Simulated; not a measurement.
**HBr: one change and its effect**

System: HBr (Cmc2₁, 4 atoms in the cell).
Method of the first run: DFT LDA, scalar-relativistic, plane waves, PAW, no spin polarisation.

The structure derives from an entry of the Crystallography Open Database. Text and figures count atoms from 1; the logs count them from 0 in places.

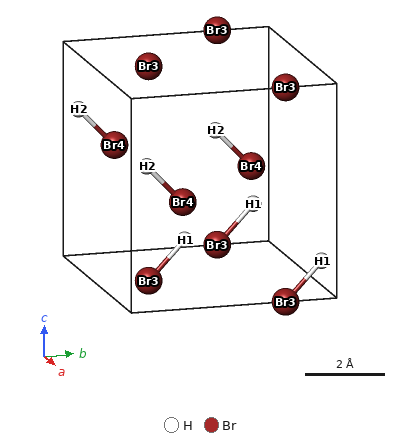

Figure 1. The input geometry (ball-and-stick view of the cell 2 times as large as that of the calculation, set on its symmetry axes, seen slightly off an axis; bonded neighbours outside the cell are drawn too; atoms are numbered from 1 in the order of the input). Near neighbours in the crystal (not all of them lie inside the picture): H has 1 Br at 1.38 Å; Br has 1 H at 1.38 Å.

**Input file, the first run**
```yaml
crystal:
  lattice:
    - [3.06, -2.72, 0.0]
    - [3.06, 2.72, 0.0]
    - [0.0, 0.0, 5.614]
  atoms:
    - { symbol: H, position: [0.925, 0.075, 0.821] }
    - { symbol: H, position: [0.075, 0.925, 0.321] }
    - { symbol: Br, position: [0.75, 0.25, 0.0] }
    - { symbol: Br, position: [0.25, 0.75, 0.5] }
basis:
  ecutwfc: 420
kpoints:
  mp_grid: { grid: [6, 6, 4] }
hamiltonian:
  xc: lda
scf:
  occupations: { method: gaussian, width: 0.05 }
output:
  forces: true
  stress: true
  eigenvalues: true
```

Launched with:
```bash
dft run input.yaml --threads 1 --pin off --max-ram 1228MiB --backend cpu --events-out ev --progress --plain --runs-dir out
```

Hardware: 1 thread of an x86-64 CPU, shared host.

**Output, shortened to warnings, some set-up lines, iterations and results (the first run)**
```
Basis set: ecut = 420 eV, 1825 PW (Γ)
Symmetry: 4 space group operations
k-points: 39 of 144 (time reversal used)
Initial density: superposition of atomic densities (neutral atoms: chi_scale 0, normalization atom), corrected by the library's trained network
[...]
SCF iter   1: F=—  HF=-5419.564687 eV  |F-HF|=—  |Δ(HF+E_count)|=         —  Δρ=6.49e-3  dr2=2.61e-2  ethr=1.77e-3  ⟨swp⟩=6.3  Hψ=3329  notcnv=0
SCF iter   2: F=—  HF=-5419.558172 eV  |F-HF|=—  |Δ(HF+E_count)|=   6.51e-3  Δρ=2.31e-3  dr2=3.30e-3  ethr=1.63e-4  ⟨swp⟩=2.5  Hψ=1140  notcnv=0
SCF iter   3: F=—  HF=-5419.557697 eV  |F-HF|=—  |Δ(HF+E_count)|=   4.75e-4  Δρ=7.61e-4  dr2=3.17e-4  ethr=2.06e-5  ⟨swp⟩=2.3  Hψ=756  notcnv=0
SCF iter   4: F=—  HF=-5419.557641 eV  |F-HF|=—  |Δ(HF+E_count)|=   5.54e-5  Δρ=1.05e-4  dr2=5.20e-6  ethr=1.98e-6  ⟨swp⟩=2.6  Hψ=695  notcnv=0
SCF iter   5: F=—  HF=-5419.557642 eV  |F-HF|=—  |Δ(HF+E_count)|=   1.26e-7  Δρ=1.41e-5  dr2=1.00e-7  ethr=3.25e-8  ⟨swp⟩=2.7  Hψ=799  notcnv=0
SCF iter   6: F=-5419.557642 eV  HF=-5419.557642 eV  |F-HF|=1.04e-9  |Δ(HF+E_count)|=   5.94e-9  Δρ=3.88e-6  dr2=4.93e-9  ethr=6.25e-10  ⟨swp⟩=6.9  Hψ=2566  notcnv=0
SCF 1 converged in 6 iterations: F = -5419.557642 eV  dr2 = 4.93e-9
SCF converged after 6 iterations
Free energy (F): -5419.557642 eV
Harris-Foulkes:  -5419.557642 eV  (|F-HF|=1.04e-9)
Internal energy: -5419.557642 eV  (E = F + TS)
E sigma→0 (E₀):  -5419.557642 eV
Fermi energy:    1.378687 eV
--- Per-component energies (eV) ---
  E_band       = -94.036348
  E_kinetic    = 292.234778
  E_local      = -572.537953  (includes V_loc(G=0)·N_el)
  E_nonlocal   = 147.699755
  E_hartree    = 147.222354
  E_xc         = -538.208370
  E_vxc        = -230.208952  (∫ρ·V_xc dr)
  E_paw        = -4322.584579  (= ΣΔE_a)
  E_vpaw       = -25.666568  (= ΣTr[D̂ρ^β])
  E_aug_tail   = -0.002194  (compensation charges beyond the density's cutoff)
  E_ewald      = -573.794454
  E_core_change = 0.413023  (= ΣΔE_core)
  E_smearing   = -0.000000  (= −TS)
  E_closure    = 0.000000  (closes the sum)
  Σ components = -5419.557642   (vs F -5419.557642, Δ=0.00e0)
--- Forces (eV/Å), atoms counted from 1 ---
  atom   1  H      0.00000000    -1.29843193    -1.35325899
  atom   2  H      0.00000000     1.29843193    -1.35325899
  atom   3  Br     0.00000000     1.20303134     1.35326812
  atom   4  Br     0.00000000    -1.20303134     1.35326812
  max |Σ_I F_I| component: 1.83e-5 eV/Å
--- Stress (GPa, compression-positive) ---
       -0.755110       0.000000       0.000000
        0.000000       2.777376       0.000000
        0.000000       0.000000       3.125976
  P = ⅓ Tr σ = 1.7161 GPa (17.161 kbar)
```

The input of the second run differs as follows (lines with − go, lines with + come):
```diff
-  mp_grid: { grid: [6, 6, 4] }
+  mp_grid: { grid: [6, 6, 6] }
```

How does the second run compare with the first run?

The energy doesn't change within 0.01 meV per atom. The number of SCF iterations is the same. The irreducible k-points go from 39 to 52.

**Output, shortened to warnings, some set-up lines, iterations and results (the second run)**
```
Basis set: ecut = 420 eV, 1825 PW (Γ)
Symmetry: 4 space group operations
k-points: 52 of 216 (time reversal used)
Initial density: superposition of atomic densities (neutral atoms: chi_scale 0, normalization atom), corrected by the library's trained network
[...]
SCF iter   1: F=—  HF=-5419.564678 eV  |F-HF|=—  |Δ(HF+E_count)|=         —  Δρ=6.49e-3  dr2=2.61e-2  ethr=1.77e-3  ⟨swp⟩=6.3  Hψ=4423  notcnv=0
SCF iter   2: F=—  HF=-5419.558169 eV  |F-HF|=—  |Δ(HF+E_count)|=   6.51e-3  Δρ=2.31e-3  dr2=3.30e-3  ethr=1.63e-4  ⟨swp⟩=2.4  Hψ=1524  notcnv=0
SCF iter   3: F=—  HF=-5419.557694 eV  |F-HF|=—  |Δ(HF+E_count)|=   4.75e-4  Δρ=7.61e-4  dr2=3.17e-4  ethr=2.06e-5  ⟨swp⟩=2.3  Hψ=1018  notcnv=0
SCF iter   4: F=—  HF=-5419.557638 eV  |F-HF|=—  |Δ(HF+E_count)|=   5.61e-5  Δρ=1.05e-4  dr2=5.21e-6  ethr=1.98e-6  ⟨swp⟩=2.5  Hψ=908  notcnv=0
SCF iter   5: F=—  HF=-5419.557641 eV  |F-HF|=—  |Δ(HF+E_count)|=   2.92e-6  Δρ=1.40e-5  dr2=9.69e-8  ethr=3.26e-8  ⟨swp⟩=2.6  Hψ=1037  notcnv=0
SCF iter   6: F=-5419.557641 eV  HF=-5419.557641 eV  |F-HF|=9.44e-10  |Δ(HF+E_count)|=   3.26e-9  Δρ=3.90e-6  dr2=4.76e-9  ethr=6.06e-10  ⟨swp⟩=4.5  Hψ=3539  notcnv=0
SCF 1 converged in 6 iterations: F = -5419.557641 eV  dr2 = 4.76e-9
SCF converged after 6 iterations
Free energy (F): -5419.557641 eV
Harris-Foulkes:  -5419.557641 eV  (|F-HF|=9.44e-10)
Internal energy: -5419.557641 eV  (E = F + TS)
E sigma→0 (E₀):  -5419.557641 eV
Fermi energy:    1.378690 eV
--- Per-component energies (eV) ---
  E_band       = -94.036288
  E_kinetic    = 292.234652
  E_local      = -572.537706  (includes V_loc(G=0)·N_el)
  E_nonlocal   = 147.699695
  E_hartree    = 147.222248
  E_xc         = -538.208320
  E_vxc        = -230.208895  (∫ρ·V_xc dr)
  E_paw        = -4322.584584  (= ΣΔE_a)
  E_vpaw       = -25.666572  (= ΣTr[D̂ρ^β])
  E_aug_tail   = -0.002194  (compensation charges beyond the density's cutoff)
  E_ewald      = -573.794454
  E_core_change = 0.413023  (= ΣΔE_core)
  E_smearing   = -0.000000  (= −TS)
  E_closure    = -0.000000  (closes the sum)
  Σ components = -5419.557641   (vs F -5419.557641, Δ=0.00e0)
--- Forces (eV/Å), atoms counted from 1 ---
  atom   1  H      0.00000000    -1.29843621    -1.35326232
  atom   2  H      0.00000000     1.29843621    -1.35326232
  atom   3  Br     0.00000000     1.20303660     1.35326764
  atom   4  Br     0.00000000    -1.20303660     1.35326764
  max |Σ_I F_I| component: 1.06e-5 eV/Å
--- Stress (GPa, compression-positive) ---
       -0.755149       0.000000       0.000000
        0.000000       2.777381       0.000000
        0.000000       0.000000       3.126010
  P = ⅓ Tr σ = 1.7161 GPa (17.161 kbar)
```

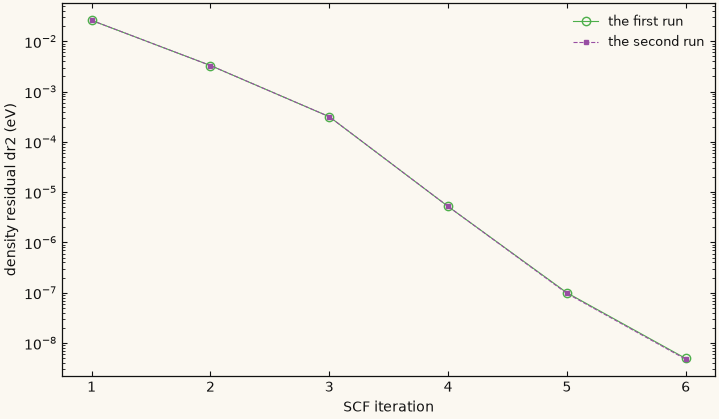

Figure 2. Convergence of the two runs: density residual dr2 against the SCF iteration. The first run takes 6 iterations in all, and the second run takes 6.

**The two runs side by side**

```tsv
quantity	the first run	the second run
outcome	converged	converged
free energy per atom (eV)	−1354.8894	−1354.8894
gap on the mesh (eV)	4.35	4.35
pressure (GPa)	1.72	1.72
largest force (eV/Å)	1.875	1.875
SCF iterations	6	6
irreducible k-points	39	52
plane waves at Γ	1825	1825
wall time (shared host)	1.5 s	2 s
```
